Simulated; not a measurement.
**Run report: Ga$_{8}$AuN$_{8}$, single-point calculation (part 3 of 3)**

Continued. System: Ga$_{8}$AuN$_{8}$ (slab, 17 atoms in the cell). Method: DFT PBE+D3(BJ), scalar-relativistic, plane waves, PAW, PAW set soft_1, spin-polarised; cutoff 420 eV, 6×6×1 k-mesh, Gaussian smearing of 0.05 eV, collinear spins. The structure derives from a Materials Project entry.

Geometry of the input (Å; fractional positions):
```
6.3894  0.0000  0.0000
-3.1947  5.5334  0.0000
0.0000  0.0000  20.7382
N  0.0000  0.0000  0.1929
N  -0.0000  0.5000  0.1929
N  0.5000  0.0000  0.1929
N  0.5000  0.5000  0.1929
Ga 0.1667  0.3333  0.2243
Ga 0.1667  0.8333  0.2243
Ga 0.6667  0.3333  0.2243
Ga 0.6667  0.8333  0.2243
N  0.1667  0.3333  0.3587
N  0.1667  0.8333  0.3587
N  0.6667  0.3333  0.3587
N  0.6667  0.8333  0.3587
Ga 0.3333  0.1667  0.3553
Ga 0.3333  0.6667  0.3553
Ga 0.8333  0.1667  0.3553
Ga 0.8333  0.6667  0.3553
Au 0.3333  0.6667  0.4792
```

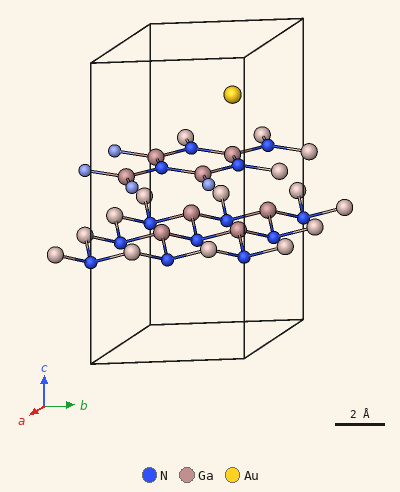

**Figure 1.** The input geometry (ball-and-stick view of the cell of the calculation, with the vacuum cut short, seen slightly off an axis; neighbours outside the cell are drawn fainter). An atom can appear more than once, as a periodic image.

### The program's output, continued
```
  k-point 0 ↑: bands = ["-104.6605", "-56.1883", "-56.0130", "-56.0130", "-18.4137", "-17.7555", "-17.7373", "-17.7373", "-16.3726", "-16.3726", "-16.2936", "-16.2936", "-16.2703", "-16.2352", "-16.2352", "-16.1634", "-16.1455", "-16.1455", "-16.1242", "-16.0903", "-16.0871", "-15.9875", "-15.9875", "-15.8943", "-15.8943", "-15.8554", "-15.8554", "-15.8368", "-15.4637", "-14.8799", "-14.8799", "-14.8627", "-14.8598", "-14.8598", "-14.8192", "-14.8192", "-14.8120", "-14.7560", "-14.7510", "-14.7510", "-14.7076", "-14.7076", "-14.5897", "-14.5897", "-14.5828", "-14.3274", "-14.2871", "-14.2871", "-14.2693", "-12.8273", "-12.8273", "-12.8030", "-9.2899", "-9.2006", "-9.2006", "-7.0609", "-7.0313", "-7.0313", "-6.9038", "-5.1855", "-5.1855", "-5.1647", "-4.2212", "-4.0818", "-4.0818", "-3.7906", "-3.4682", "-3.3795", "-3.3795", "-3.2290", "-3.2290", "-2.9910", "-2.9910", "-2.7185", "-2.7066", "-2.7066", "-2.3158", "-2.2559", "-2.2559", "-1.8567", "-1.3219", "-1.3219", "-0.1434", "0.7911", "0.7911", "0.8515", "1.4286", "1.7273", "1.7974", "1.7974", "2.7486", "2.9345", "2.9345", "3.6971", "3.8727", "3.8727", "4.2989", "4.5493", "5.2158"]
  k-point 1 ↑: bands = ["-104.6605", "-56.1883", "-56.0130", "-56.0130", "-18.3587", "-17.7754", "-17.7411", "-17.7315", "-16.3769", "-16.3569", "-16.3060", "-16.3032", "-16.2648", "-16.2325", "-16.2315", "-16.1664", "-16.1534", "-16.1464", "-16.1337", "-16.0984", "-16.0620", "-16.0033", "-15.9918", "-15.8970", "-15.8952", "-15.8552", "-15.8502", "-15.8330", "-15.4329", "-14.8843", "-14.8715", "-14.8640", "-14.8563", "-14.8555", "-14.8256", "-14.8215", "-14.8152", "-14.7622", "-14.7533", "-14.7517", "-14.7128", "-14.7047", "-14.6017", "-14.6017", "-14.5948", "-14.4590", "-14.3089", "-14.2859", "-14.2129", "-12.9844", "-12.8263", "-12.8097", "-9.1211", "-9.0528", "-8.8516", "-6.9209", "-6.8989", "-6.8019", "-6.7384", "-5.4921", "-5.4747", "-5.0738", "-4.4443", "-4.1751", "-4.1057", "-3.9565", "-3.6485", "-3.5143", "-3.4608", "-3.2252", "-3.2196", "-3.1034", "-3.0808", "-3.0218", "-2.9681", "-2.6287", "-2.3198", "-2.1814", "-2.1739", "-1.8364", "-1.7801", "-1.4294", "0.1457", "0.9361", "0.9464", "0.9956", "1.7442", "1.8493", "1.9245", "1.9265", "2.8732", "3.1001", "3.1967", "3.5716", "3.8517", "3.8770", "4.5429", "4.7107", "5.2479"]
  k-point 2 ↑: bands = ["-104.6605", "-56.1883", "-56.0130", "-56.0130", "-18.2125", "-17.8683", "-17.7305", "-17.7197", "-16.3835", "-16.3453", "-16.3339", "-16.2941", "-16.2534", "-16.2224", "-16.2217", "-16.1755", "-16.1732", "-16.1671", "-16.1482", "-16.1287", "-16.0350", "-15.9998", "-15.9818", "-15.9026", "-15.8968", "-15.8641", "-15.8393", "-15.8239", "-15.3331", "-14.9070", "-14.8852", "-14.8559", "-14.8514", "-14.8470", "-14.8342", "-14.8239", "-14.8191", "-14.8191", "-14.7554", "-14.7535", "-14.7261", "-14.7055", "-14.6934", "-14.6315", "-14.6263", "-14.6197", "-14.3046", "-14.2828", "-14.0420", "-13.3600", "-12.8245", "-12.8091", "-8.7545", "-8.6844", "-7.9070", "-6.6056", "-6.5859", "-6.5062", "-6.1513", "-6.1101", "-6.1015", "-5.3054", "-4.7814", "-4.6580", "-4.1528", "-4.0996", "-3.8711", "-3.7682", "-3.7095", "-3.6406", "-3.3864", "-3.2290", "-3.1982", "-3.1104", "-3.0224", "-2.7470", "-2.5282", "-2.3988", "-2.1011", "-2.0904", "-1.7100", "-1.6779", "0.6080", "1.0966", "1.2168", "1.2496", "1.9797", "2.1360", "2.2053", "2.4202", "3.1649", "3.3876", "3.5115", "3.5281", "4.1821", "4.2224", "4.7757", "5.1183", "5.3106"]
  k-point 6 ↓: bands = ["-104.6523", "-56.1714", "-55.9965", "-55.9965", "-17.9515", "-17.9005", "-17.8904", "-17.6285", "-16.3788", "-16.3747", "-16.3679", "-16.2465", "-16.2383", "-16.2146", "-16.2031", "-16.1945", "-16.1881", "-16.1600", "-16.1543", "-16.1397", "-16.0800", "-16.0064", "-15.9060", "-15.9014", "-15.8631", "-15.8592", "-15.8430", "-15.7968", "-15.0319", "-14.9895", "-14.9827", "-14.8713", "-14.8705", "-14.8649", "-14.8579", "-14.8134", "-14.8129", "-14.8118", "-14.7994", "-14.7544", "-14.7406", "-14.7350", "-14.7337", "-14.6558", "-14.6557", "-14.6488", "-14.6410", "-13.9156", "-13.5519", "-13.5500", "-13.5332", "-12.4488", "-8.7016", "-7.3595", "-7.0903", "-6.9888", "-6.9770", "-6.4883", "-5.9898", "-5.8364", "-5.8216", "-5.0326", "-5.0125", "-4.9948", "-4.9159", "-4.4520", "-4.3411", "-4.3291", "-3.6108", "-3.2776", "-3.1988", "-3.0367", "-3.0117", "-2.8467", "-2.8100", "-2.7090", "-2.7074", "-2.5986", "-2.5085", "-2.4387", "-1.8128", "-1.2783", "1.1785", "1.1866", "1.2897", "1.4168", "2.0706", "2.3604", "2.4098", "3.1090", "3.8078", "3.8155", "3.8463", "4.2318", "4.2650", "4.3492", "5.0376", "5.5791", "5.6357"]
--- Löwdin populations: 17 sites ---
  site symbol       q [e]    m [muB]
     0      N      5.6219     0.0291
     1      N      5.6183     0.0355
     2      N      5.6183     0.0355
     3      N      5.6183     0.0355
     4     Ga     12.3345    -0.0050
     5     Ga     12.3345    -0.0050
     6     Ga     12.3313    -0.0050
     7     Ga     12.3345    -0.0050
     8      N      5.7633     0.0523
     9      N      5.7633     0.0523
    10      N      5.7776    -0.0012
    11      N      5.7633     0.0523
    12     Ga     12.1350    -0.0021
    13     Ga     12.2992     0.0067
    14     Ga     12.1350    -0.0021
    15     Ga     12.1350    -0.0021
    16     Au     19.0240     0.4839
  spilling = 0.002410 (of n_electrons = 163.000000)
```

### File populations.tsv
```
# site	symbol	l	j	q_up	q_dn
# orbitals = lowdin
# n_electrons = 163.000000
# spilling = 0.002410
0	N	0_2S	-	0.778923	0.778452
0	N	1_2P	-	2.046557	2.017970
1	N	0_2S	-	0.779467	0.778812
1	N	1_2P	-	2.047452	2.012586
2	N	0_2S	-	0.779467	0.778812
2	N	1_2P	-	2.047452	2.012586
3	N	0_2S	-	0.779467	0.778812
3	N	1_2P	-	2.047452	2.012586
4	Ga	0_4S	-	0.458919	0.461063
4	Ga	1_4P	-	0.713195	0.716473
4	Ga	2_3D	-	4.992628	4.992191
5	Ga	0_4S	-	0.458919	0.461063
5	Ga	1_4P	-	0.713195	0.716473
5	Ga	2_3D	-	4.992628	4.992191
6	Ga	0_4S	-	0.458653	0.460664
6	Ga	1_4P	-	0.711942	0.715233
6	Ga	2_3D	-	4.992597	4.992250
7	Ga	0_4S	-	0.458919	0.461063
7	Ga	1_4P	-	0.713195	0.716473
7	Ga	2_3D	-	4.992628	4.992191
8	N	0_2S	-	0.716711	0.712702
8	N	1_2P	-	2.191054	2.142786
9	N	0_2S	-	0.716711	0.712702
9	N	1_2P	-	2.191054	2.142786
10	N	0_2S	-	0.707697	0.708278
10	N	1_2P	-	2.180533	2.181128
11	N	0_2S	-	0.716711	0.712702
11	N	1_2P	-	2.191054	2.142786
12	Ga	0_4S	-	0.412599	0.413764
12	Ga	1_4P	-	0.663755	0.664909
12	Ga	2_3D	-	4.990084	4.989907
13	Ga	0_4S	-	0.409154	0.411343
13	Ga	1_4P	-	0.753639	0.745459
13	Ga	2_3D	-	4.990158	4.989439
14	Ga	0_4S	-	0.412599	0.413764
14	Ga	1_4P	-	0.663755	0.664909
14	Ga	2_3D	-	4.990084	4.989907
15	Ga	0_4S	-	0.412599	0.413764
15	Ga	1_4P	-	0.663755	0.664909
15	Ga	2_3D	-	4.990084	4.989907
16	Au	0_5S	-	0.995263	0.995289
16	Au	0_6S	-	0.821200	0.341030
16	Au	1_5P	-	2.995298	2.995389
16	Au	2_5D	-	4.942209	4.938329
```

### Key numbers

- outcome: converged
- electrons treated: 163
- free energy: −46486.1241 eV
- work function, top face: 5.33 eV
- work function, bottom face: 7.21 eV
- Fermi energy: −1.420 eV
- gap on the k-point mesh: none (metallic)
- net moment of the cell: 0.76 μB
- integrated absolute moment: 0.84 μB
- work function (upper face): 5.33 eV
- largest force (length of the vector): 2.606 eV/Å
- hardware: 4 threads of Arm Neoverse N1, 98 GiB of memory available, shared host
- wall time: 2.3 min (CPU time 9.1 min)
- peak memory: 2.1 GiB

### Remarks

The program warns: the state was not tested for a lower one; the exchange-correlation potential is rough where the density is thin. Spin–orbit coupling is left out, which matters for Au.
